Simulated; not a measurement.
```
Sn S O
1.0
     4.76844    4.76844    0.00000
     4.76844   -4.76844    0.00000
    -4.76844    0.00000   -6.42479
Sn S O
8 1 15
Direct
  0.62500 0.16195 0.25000
  0.37503 0.86561 0.75005
  0.12500 0.62462 0.25000
  0.87497 0.36556 0.74995
  0.24746 0.25166 0.49491
  0.00254 0.00675 0.00509
  0.76203 0.73995 0.52407
  0.48797 0.46589 0.97593
  0.62500 0.82909 0.25000
  0.37440 0.56261 0.74879
  0.12500 0.31948 0.25000
  0.87560 0.06382 0.75121
  0.62500 0.44522 0.25000
  0.36459 0.16195 0.72918
  0.12500 0.92996 0.25000
  0.88541 0.68277 0.77082
  0.55763 0.27457 0.50489
  0.30274 0.01968 0.99511
  0.05915 0.73536 0.50340
  0.80575 0.48196 0.99660
  0.94726 0.27457 0.50489
  0.69237 0.01968 0.99511
  0.44425 0.73536 0.50340
  0.19085 0.48196 0.99660
```

Level of theory: DFT PBEsol, scalar-relativistic, plane waves, PAW.

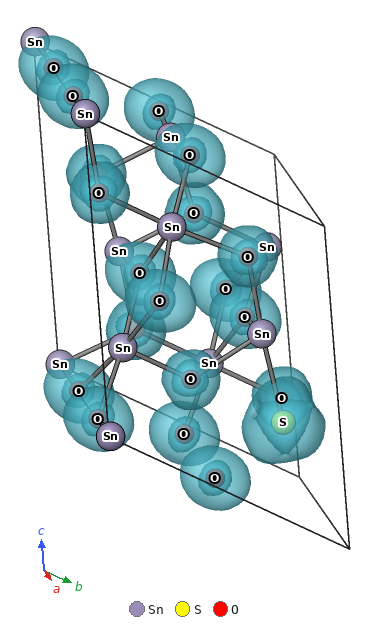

Sn8SO15 (cell with a defect). Isosurface of the ELF at 0.75 (cyan), seen slightly off an axis. Only the valence region is drawn (cores and ρ < 0.01 e/Å³ removed). Sticks mark near contacts.

In a PAW calculation such maps are meaningful between the atoms, not at the nuclei.

Describe the localisation domains.

Answer. The surface consists of 15 regions wrapped around O (the valence shell of each) and one region wrapped around S (its valence shell), counted in one cell of 24 atoms. Regions shared between cells count once.

Values along some short contacts:
Sn–O (1.91 Å): the ELF peaks at about 0.80 in the valence shell of O, 0.6 Å from its nucleus, and is about 0.30 at the midpoint: no localised pair shows between them. Sn–S (2.24 Å): the ELF peaks at about 0.85 in the valence shell of S, 0.8 Å from its nucleus, and is about 0.55 at the midpoint.

The PBEsol relaxation behind this (24 atoms in its input) took 25 s of wall time on 8 threads of AMD EPYC 9B14 (Zen 4), with a peak memory of 1.6 GiB. Command: `dft run input.yaml --threads 8 --pin off --max-ram 16384MiB --backend cpu --events-out ev --progress --plain --runs-dir out`. The host was shared with other jobs. The program was a development build.
